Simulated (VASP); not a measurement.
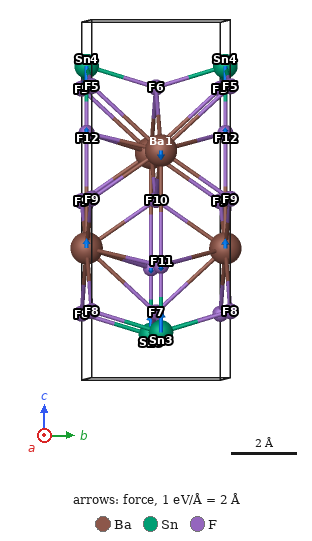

Starting geometry of crystalline BaSnF4 (set up in P4/nmm) with the computed forces as blue arrows. A ball-and-stick model of the cell of the calculation, seen from a free direction.

The run lets cell and atoms move.

These are results of Kohn-Sham DFT of a periodic cell, LDA, VASP PAW LDA potentials, recommended (VASP 6.6.1), not measurements.

Input
```
PREC     = Accurate       # precision mode
ENCUT    = 600            # plane-wave cutoff, eV
EDIFF    = 1E-6           # SCF threshold, eV
ISMEAR   = 0              # smearing method
SIGMA    = 0.03           # smearing width, eV
LREAL    = F              # projectors in reciprocal space
LASPH    = T              # aspherical terms in the spheres
NELM     = 80             # most SCF steps
ALGO     = Normal         # electronic algorithm
ISIF     = 3              # what is computed and relaxed
LWAVE    = F              # write WAVECAR
LCHARG   = F              # write CHGCAR
IBRION   = 2              # ionic algorithm
NSW      = 90             # ionic steps
EDIFFG   = -0.01          # ionic threshold
KPAR     = 4
```

Command:
```bash
cat potpaw_LDA.64/Ba_sv/POTCAR potpaw_LDA.64/Sn_d/POTCAR potpaw_LDA.64/F/POTCAR > POTCAR
mpirun -np 4 vasp_std > vasp.out
```

### Is this structure relaxed? If not, where do the atoms go?

It isn't relaxed: the largest force vector, on Sn atoms, is 0.36 eV/Å. Measured relative to the changing cell, the final displacements run against the starting forces (cosine between the two patterns −0.66). The largest moves relative to the cell, 0.12 Å, are those of Sn atoms. By element the largest moves are Sn 0.12 Å, F 0.08 Å, Ba 0.04 Å. The volume changes by −8.4 %, with a = b 4.334 → 4.257 Å (−1.8 %), c 11.154 → 10.587 Å (−5.1 %). Near-neighbour distances that change, for instance: Ba–F 3.593 → 3.464 Å, Ba–F 2.950 → 2.880 Å, Ba–F 3.119 → 3.057 Å, Ba–F 2.638 → 2.583 Å. The space group stays P4/nmm (No. 129). The energy falls by 14.6 meV per atom in 27 geometry steps. The largest force component goes from 0.36 to 0.0097 eV/Å. Pressure: −3.66 GPa at the start and −0.02 GPa at the end. It ran on 4 threads of AMD EPYC 7R13 Processor (Zen 3), on a shared host.

Time and hardware: the LDA cell relaxation behind this (12 atoms in its input) took 45 min of wall time on 4 MPI ranks of AMD EPYC 7R13 (Zen 3). The machine was shared with other jobs, which can slow a run.
